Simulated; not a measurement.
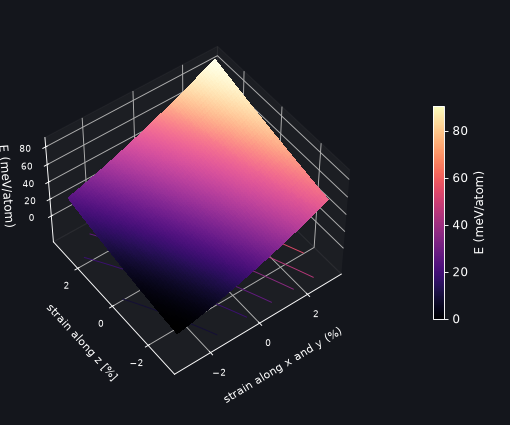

Energy landscape of CsAu (Pm-3m, No. 221; 2 atoms in the cell). 
- The cell is strained homogeneously, by one strain along x and y and another along z, with fractional coordinates fixed (x, y and z along the cube axes).
- First axis: strain along x and y. Second axis: strain along z.
- The grid has 5 × 5 points.
- Energies are in meV/atom, from the lowest grid point.
- The reference cell is the one listed in the database, not relaxed at this level.
- Level of theory: DFT LDA, scalar-relativistic, plane waves, PAW. Settings: cutoff 420 eV, k-mesh 6×6×6, gaussian smearing 0.05 eV, no spin polarisation.

In the figure: a relief with its contours projected below. Between grid points the surface is interpolated. 

What does the map say about the system?

Answer. The lowest grid point is at strain along x and y = −3.0 %, strain along z = −3.0 %. It lies at the edge of the scanned range, so the true minimum may lie outside. The highest grid point, strain along x and y = 3.0 %, strain along z = 3.0 %, lies 90 meV/atom above the lowest. The gap on the k-mesh is 0.8 eV at the lowest point and runs from 0.8 to 1.0 eV over the map.
